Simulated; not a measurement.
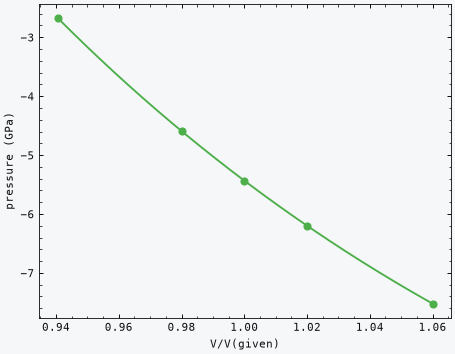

Plotted: pressure against V/V(given) for Sc, space group I4/mmm (No. 139).

Starting cell:
```xyz
1
Lattice="-1.9172 1.9172 1.7176 1.9172 -1.9172 1.7176 1.9172 1.9172 -1.7176" Properties=species:S:1:pos:R:3 pbc="T T T"
Sc    0.0000    0.0000    0.0000
```

Computed with an electronic-structure code: periodic Kohn-Sham DFT of a crystal at fixed atoms, scaled to the stated factor times the given cell; pressure positive in compression. Level: LDA.

- method: frozen-core PAW
- relativity: scalar
- k mesh: 13×13×13
- occupations: Fermi–Dirac
- smearing width: 0.03 eV
- wave cutoff: 420 eV
- PAW set: soft_2

V(given) is 25.25 Å³/atom.

From this curve and the settings, what does the calculation give for the largest field gradient Vzz at the same points?

The largest field gradient Vzz falls from 0.990 1e21 V/m² at V/V(given) 0.941 to 0.732 1e21 V/m² at 1.060.

| V/V(given) | largest field gradient Vzz (1e21 V/m²) |
| --- | --- |
| 0.941 | 0.990 |
| 0.980 | 0.891 |
| 1.000 | 0.846 |
| 1.020 | 0.804 |
| 1.060 | 0.732 |

Caveats: PAW files made with PBE; no gap: field gradients move with the k mesh; the volumes run don't bracket the minimum of the energy, so any equilibrium value is extrapolated; the atomic fractions, and in a volume scan the shape, are frozen while scaling, which makes layered, chain and framework solids too stiff.

Timing: 5 timed runs behind this took 4.9 to 12 s of wall time each (median 5.1 s), on one thread (processor not recorded). The program was a development build.
